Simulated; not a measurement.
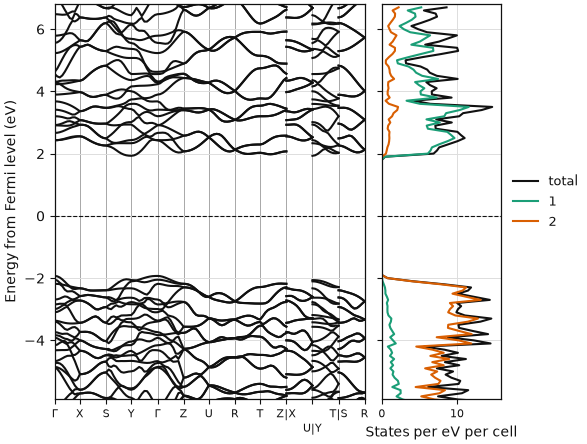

Band structure and density of states. Energies are counted from the Fermi level. The partial curves are projected on Löwdin-orthogonalised atomic shells.

The material is ZrO2, space group Pca2_1 (No. 29), 12 atoms in the cell.

DFT PBE, scalar-relativistic, plane waves, PAW, no spin polarisation, 4×6×6 k mesh, 420 eV cutoff.

**Assign each number in the legend. The candidates: O 2p, Zr 4d.**

1 is Zr 4d; 2 is O 2p.

**Read off the fundamental gap and say whether it is direct.**

A wide-gap semiconductor or insulator. The gap along this path is 3.86 eV and indirect, from the valence-band top at Γ to the conduction-band bottom at Y; the smallest direct gap is 3.98 eV, between S and Y.

Time and hardware: the PBE single point behind this (12 atoms in its input) took 2 min on 2 threads of Intel Xeon Platinum 8259CL (Skylake/Cascade Lake), with a peak memory of 1.1 GiB. The host was shared, and the program was a development build.
